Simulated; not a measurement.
Single-point calculation, with input and output: SrTiO3

- system: SrTiO3 (Pm-3m, 5 atoms in the cell)
- method: DFT PBE+U, scalar-relativistic, plane waves, PAW, Ueff = 4 eV on Ti d, no spin polarisation

The structure derives from an entry of the Crystallography Open Database. It belongs to a series of runs on one base structure; here: volume × 1.10. Figures and captions count atoms from 1; the log counts them from 0 in places.

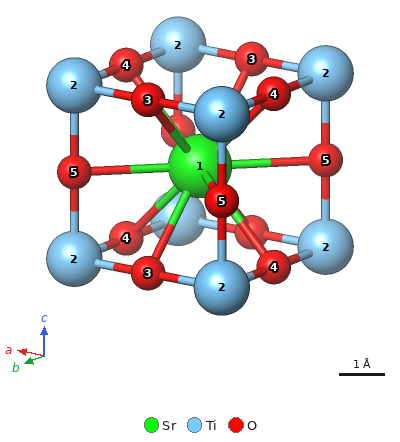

**Figure 1.** The input geometry (ball-and-stick view of the cell of the calculation, seen at an oblique angle; atoms are numbered from 1 in the order of the input).

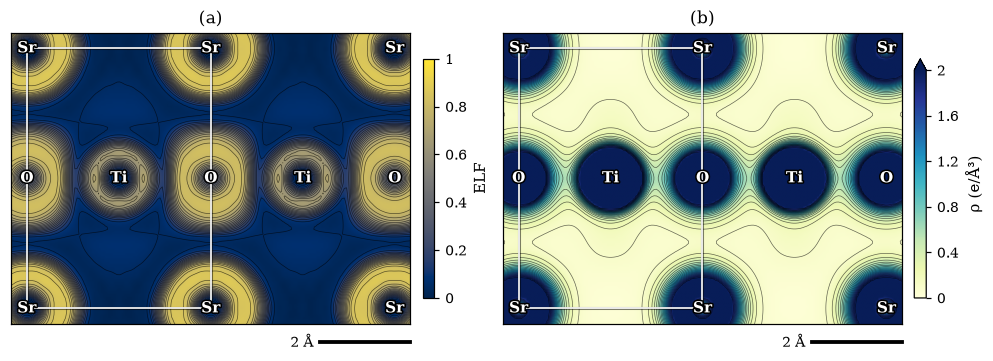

**Figure 2.** (a) electron localisation function; (b) valence pseudo-density on the (101̄) plane of the conventional cell. The plane passes through Sr, Ti and O nuclei. Ti–O (2.04 Å): ρ at the midpoint is about 0.58 e/Å³; the ELF is about 0.20 at the midpoint. Sr–O (2.88 Å): ρ at the midpoint is about 0.11 e/Å³; the ELF is about 0.05 at the midpoint, which marks a largely ionic contact. Away from the nuclei the density in this plane falls to 0.03 e/Å³ at its lowest. The strong features right at Sr and Ti lie inside the PAW spheres (semicore, d or f shells) and say nothing about bonding. The fields are those of the smooth PAW valence density.

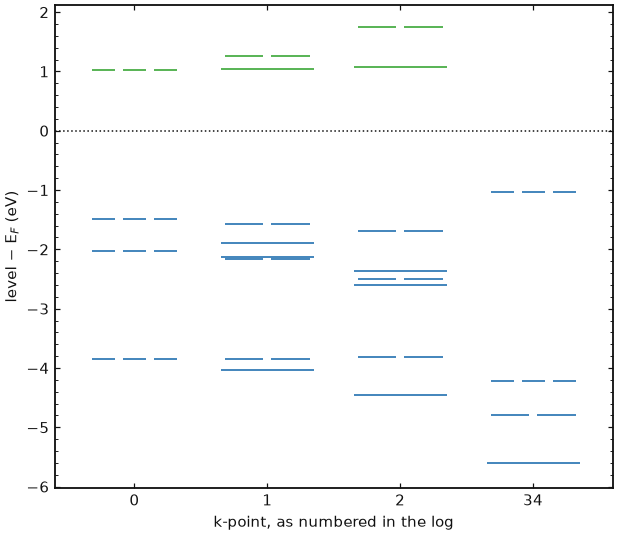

**Figure 3.** Kohn–Sham levels near the Fermi level (dotted) at the few k-points that the log prints; levels within 0.02 eV of each other stand side by side. Among these points the highest filled and lowest empty levels are 2.06 eV apart, which is the gap on the mesh.

The input that produced these results follows, with the program's output.

## Input
```yaml
crystal:
  lattice:
    - [4.0745184077, 0.0, 0.0]
    - [0.0, 4.0745184077, 0.0]
    - [0.0, 0.0, 4.0745184077]
  atoms:
    - { symbol: Sr, position: [0.5, 0.5, 0.5] }
    - { symbol: Ti, position: [0.0, 0.0, 0.0] }
    - { symbol: O, position: [0.5, 0.0, 0.0] }
    - { symbol: O, position: [0.0, 0.5, 0.0] }
    - { symbol: O, position: [0.0, 0.0, 0.5] }
basis:
  ecutwfc: 420
kpoints:
  mp_grid: { grid: [8, 8, 8] }
hamiltonian:
  xc: pbe
  hubbard: { sites: [{ species: Ti, l: d, u_eff: 4.0 }] }
scf:
  occupations: { method: gaussian, width: 0.02 }
output:
  forces: true
  stress: true
  eigenvalues: true
  write_density: true
  write_potential: true
  elf: true
  volumetric_format: npy
```

Launch command:
```bash
dft run input.yaml --threads 1 --pin off --max-ram 2560MiB --backend cpu --events-out ev --progress --plain --runs-dir out
```

## The program's output
```
Sr: projections on atomic orbitals take those of the free atom [Ar 3d10] 4s2 4p6 5s2, of charge +0.00 (hamiltonian.pseudopotentials.projection_atoms); the dataset's partial waves leave at most 2.8e-6 of an orbital's norm unspanned inside its sphere
Ti: projections on atomic orbitals take those of the free atom [Ne] 3s2 3p6 3d2 4s2, of charge +0.00 (hamiltonian.pseudopotentials.projection_atoms); the dataset's partial waves leave at most 4.1e-7 of an orbital's norm unspanned inside its sphere
O: projections on atomic orbitals take those of the free atom [He] 2s2 2p4, of charge +0.00 (hamiltonian.pseudopotentials.projection_atoms); the dataset's partial waves leave at most 1.9e-8 of an orbital's norm unspanned inside its sphere
Engine: dft, x86_64-unknown-linux-gnu
Pseudopotentials: kind: paw
Pseudopotential: Sr, paw, valence charge 10, recommended cutoff 420 eV (normal), Sr.paw
Pseudopotential: Ti, paw, valence charge 12, recommended cutoff 420 eV (normal), Ti.paw
Pseudopotential: O, paw, valence charge 6, recommended cutoff 420 eV (normal), O.paw
Functional definition: PBE
  parameter kappa = 0.804
  parameter beta = 0.06672455060314922
  exchange = pbe_x(kappa = kappa, mu = beta*pi^2/3)
  correlation = pbe_c(beta = beta)
Crystal: 5 atoms, lattice volume = 67.644 Å³
Basis set: ecut = 420 eV, 1357 PW (Γ), exchange–correlation on 60×60×60 points (8 copies of the dense FFT grid, shifted against one another)
Bands: 25, of which v1, the nominal top of the filled ones, is band 20 counted from 1 (19 counted from 0)
Symmetry: 48 space group operations
Space group: Pm-3m (ITA 221), of the structure as read, at distance tolerance 4.1e-5 Å
k-points: 35 of 512
Non-local potential: Sr, projectors of the file, l = 0: 3, l = 1: 2, l = 2: 2
Non-local potential: Ti, projectors of the file, l = 0: 3, l = 1: 2, l = 2: 3, l = 3: 1
Non-local potential: O, projectors of the file, l = 0: 2, l = 1: 2, l = 2: 1
PAW form: soft (Blöchl's): semilocal exchange-correlation on the pseudo side does not see the compensation charge
PAW one-centre angular grid: Sr, 110 points (default); XC on 64 Gauss nodes
PAW one-centre angular grid: Ti, 590 points (default); XC on 64 Gauss nodes
PAW one-centre angular grid: O, 110 points (default); XC on 64 Gauss nodes
Initial density: superposition of atomic densities (chi_scale 0.1, normalization cell, long waves kept (reshape's long-wave potential 0.00 eV rms))
Initial wavefunctions: pseudopotential atomic-orbital guess
Functional: x = pbe(κ = 0.804, μ = 0.2195149727645171), c = pbe(β = 0.06672455060314922)
SCF iter   1: F=—  HF=-7751.288238 eV  |F-HF|=—  |Δ(HF+E_count)|=         —  Δρ=5.89e-2  dr2=3.00e0  ethr=3.10e-3  ⟨swp⟩=7.6  Hψ=4728  notcnv=0
preconditioner: auto → Resta (q_TF=auto, 2.500 Å⁻¹)  ε∞=4.8  [insulator: Δε(μ)=3.015 eV  Ē_g=12.756 eV  σ=0.020 eV  W_gap=1.00  n_scr=18 (ndim 8)  ℏωp=24.7 eV  f_vac=0.000  D(μ)=0.00/eV (n_scr^D=0)  ε∞_Penn≈4.8]
SCF iter   2: F=—  HF=-7750.779556 eV  |F-HF|=—  |Δ(HF+E_count)|=   5.09e-1  Δρ=3.33e-2  dr2=5.63e-1  ethr=3.10e-3  ⟨swp⟩=3.0  Hψ=2016  notcnv=0  defer=35
SCF iter   3: F=—  HF=-7750.734121 eV  |F-HF|=—  |Δ(HF+E_count)|=   4.54e-2  Δρ=1.55e-2  dr2=1.95e-1  ethr=1.41e-3  ⟨swp⟩=2.3  Hψ=1422  notcnv=0  defer=35
SCF iter   4: F=—  HF=-7750.736140 eV  |F-HF|=—  |Δ(HF+E_count)|=   2.02e-3  Δρ=6.94e-3  dr2=2.49e-2  ethr=4.87e-4  ⟨swp⟩=2.3  Hψ=1585  notcnv=0  defer=35
SCF iter   5: F=—  HF=-7750.741027 eV  |F-HF|=—  |Δ(HF+E_count)|=   4.89e-3  Δρ=1.74e-3  dr2=1.68e-3  ethr=6.23e-5  ⟨swp⟩=2.4  Hψ=1533  notcnv=0  defer=35
SCF iter   6: F=—  HF=-7750.742040 eV  |F-HF|=—  |Δ(HF+E_count)|=   1.01e-3  Δρ=3.37e-4  dr2=7.31e-5  ethr=4.21e-6  ⟨swp⟩=2.3  Hψ=1273  notcnv=0  defer=35
SCF iter   7: F=—  HF=-7750.742125 eV  |F-HF|=—  |Δ(HF+E_count)|=   8.55e-5  Δρ=6.84e-5  dr2=4.33e-6  ethr=1.83e-7  ⟨swp⟩=2.0  Hψ=1397  notcnv=0  defer=35
SCF iter   8: F=—  HF=-7750.742130 eV  |F-HF|=—  |Δ(HF+E_count)|=   4.64e-6  Δρ=2.19e-5  dr2=3.78e-7  ethr=1.08e-8  ⟨swp⟩=2.0  Hψ=1325  notcnv=0  defer=35
SCF iter   9: F=-7750.742130 eV  HF=-7750.742130 eV  |F-HF|=3.60e-8  |Δ(HF+E_count)|=   9.95e-8  Δρ=7.36e-6  dr2=5.68e-8  ethr=2.50e-10  ⟨swp⟩=15.5  Hψ=7059  notcnv=0
SCF 1 converged in 9 iterations: F = -7750.742130 eV  dr2 = 5.68e-8
  greatest PAW one-centre occupation: 0.999 electrons in one spin orbital (limit 2), on the Ti atom at site 1 (counted from 0), in its partial waves of l = 0
SCF converged after 9 iterations
Free energy (F): -7750.742130 eV
Harris-Foulkes:  -7750.742130 eV  (|F-HF|=3.60e-8)
Internal energy: -7750.742130 eV  (E = F + TS)
E sigma→0 (E₀):  -7750.742130 eV
Fermi energy:    9.519155 eV
--- Per-component energies (eV) ---
  E_band       = -275.851878
  E_kinetic    = 1034.788890
  E_local      = -2538.053246  (includes V_loc(G=0)·N_el)
  E_nonlocal   = 345.704776
  E_hartree    = 879.074518
  E_xc         = -493.347392
  E_vxc        = -567.922444  (∫ρ·V_xc dr)
  E_hubbard    = 3.307553  (on-site DFT+U / exact-exchange correction)
  E_vhub       = 2.319321  (the Hubbard potential's part of the band-sum identity)
  E_paw        = -4211.213773  (= ΣΔE_a)
  E_vpaw       = -310.839601  (= ΣTr[D̂ρ^β])
  E_aug_tail   = 0.007526  (compensation charges beyond the density's cutoff)
  E_ewald      = -2771.010981
  E_smearing   = -0.000000  (= −TS)
  E_closure    = 0.000000  (closes the sum)
  Σ components = -7750.742130   (vs F -7750.742130, Δ=0.00e0)
--- Forces (eV/Å), atoms counted from 1 ---
  atom   1  Sr     0.00000000     0.00000000     0.00000000
  atom   2  Ti    -0.00000000     0.00000000     0.00000000
  atom   3  O      0.00000000    -0.00000000     0.00000000
  atom   4  O      0.00000000     0.00000000     0.00000000
  atom   5  O      0.00000000     0.00000000     0.00000000
  max |Σ_I F_I| component: 1.86e-29 eV/Å
--- Stress (GPa, compression-positive) ---
      -13.022548       0.000000       0.000000
        0.000000     -13.022548      -0.000000
        0.000000      -0.000000     -13.022548
  P = ⅓ Tr σ = -13.0225 GPa (-130.225 kbar)
--- Band table (eV; the first three rows and the last of 35) ---
  k-point 0: bands = ["-49.6000", "-25.7310", "-25.7310", "-25.7310", "-24.7037", "-8.5478", "-7.5742", "-7.5742", "-6.6618", "-6.6618", "-6.6618", "5.6675", "5.6675", "5.6675", "7.4973", "7.4973", "7.4973", "8.0296", "8.0296", "8.0296", "10.5496", "10.5496", "10.5496", "11.6970", "11.6970"]
  k-point 1: bands = ["-49.5999", "-25.7361", "-25.7308", "-25.7308", "-24.7014", "-8.5512", "-7.6083", "-7.5708", "-6.6571", "-6.6571", "-6.5690", "5.4901", "5.6757", "5.6757", "7.3553", "7.3553", "7.3884", "7.6234", "7.9546", "7.9546", "10.5637", "10.7789", "10.7789", "11.7008", "12.0983"]
  k-point 2: bands = ["-49.5996", "-25.7485", "-25.7304", "-25.7304", "-24.6959", "-8.5857", "-7.6188", "-7.5627", "-6.6456", "-6.6456", "-6.3891", "5.0621", "5.7017", "5.7017", "6.9114", "7.0235", "7.0235", "7.1461", "7.8331", "7.8331", "10.5982", "11.2642", "11.2642", "11.7089", "12.8066"]
  k-point 34: bands = ["-49.5985", "-25.7600", "-25.7600", "-25.7600", "-24.6716", "-7.4953", "-7.4953", "-7.4953", "-6.8104", "-6.8104", "-6.8104", "3.9199", "4.7215", "4.7215", "5.2946", "5.2946", "5.2946", "8.4887", "8.4887", "8.4887", "12.2919", "12.2919", "12.2919", "14.8702", "14.8702"]
Occupation matrices written to [file]
```

## Key numbers

```json
{"quantity": "outcome", "value": "converged"}
{"quantity": "space group (tolerance 0.01 Å)", "value": "Pm-3m (221)"}
{"quantity": "electrons treated", "value": "40"}
{"quantity": "free energy", "value": "−7750.7421 eV"}
{"quantity": "Fermi energy", "value": "9.519 eV"}
{"quantity": "gap on the k-point mesh", "value": "2.06 eV"}
{"quantity": "pressure", "value": "−13.02 GPa"}
{"quantity": "largest force (length of the vector)", "value": "under 0.001 eV/Å"}
{"quantity": "hardware", "value": "1 thread of Intel Xeon @ 2.90GHz (Ice Lake), 176 GiB of memory available, shared host"}
{"quantity": "wall time", "value": "6.9 s"}
{"quantity": "peak memory", "value": "0.45 GiB"}
```

## Remarks

The cell is under a tension of 13.0 GPa at this level, so it is not at its volume of zero pressure.
